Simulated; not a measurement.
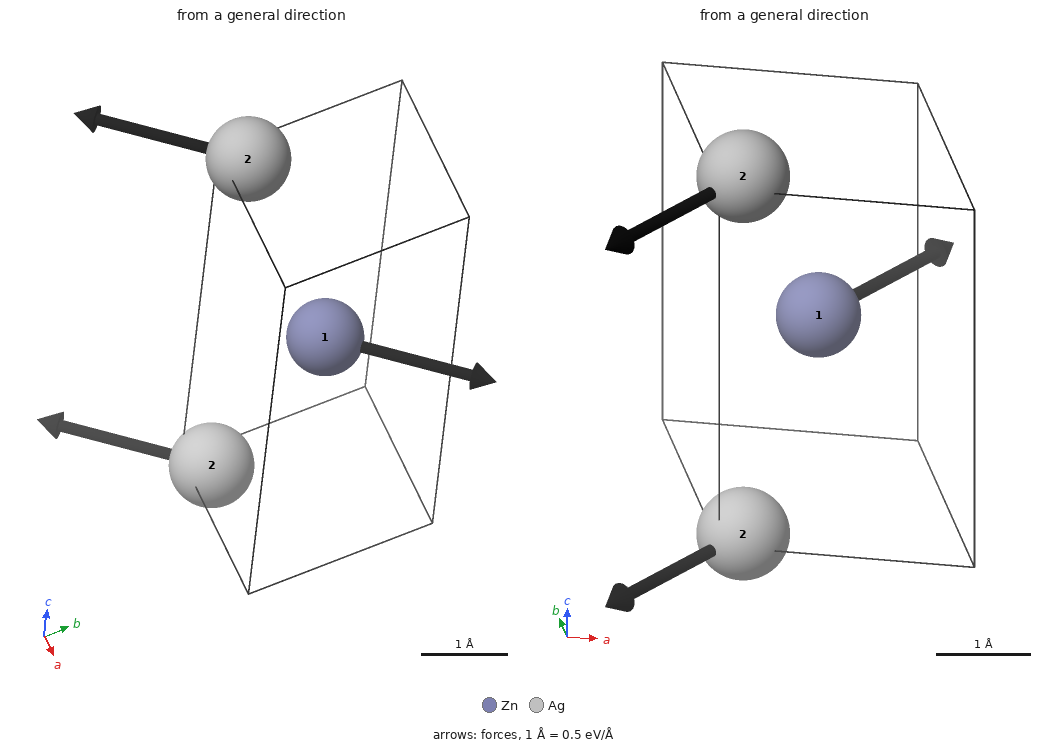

The crystal in a spheres-only representation, seen from two general directions. The simulation cell is drawn as a box. The arrows are the computed forces on the atoms.

System: ZnAg. Method: DFT PBE, scalar-relativistic, plane waves, PAW; a kinetic-energy cutoff of 420 eV, a 14×14×8 k-point grid, Gaussian smearing of 0.1 eV, no spin polarisation.

Is the structure at a minimum of the energy?

Answer. No. The atoms still feel forces of up to about 0.84 eV/Å, far above a usual threshold of 0.01 to 0.03 eV/Å.

Which atom is pushed hardest?

Answer. Zn1 and Ag2, about 0.84 eV/Å.

It goes back to a structure listed in the Materials Project. The cell was then strained or its atoms displaced on purpose. A calculation with the program used it as input.

Timing: the PBE single point behind this (2 atoms in its input) took 15 s (wall time) on one thread (processor not recorded). The program was a development build.
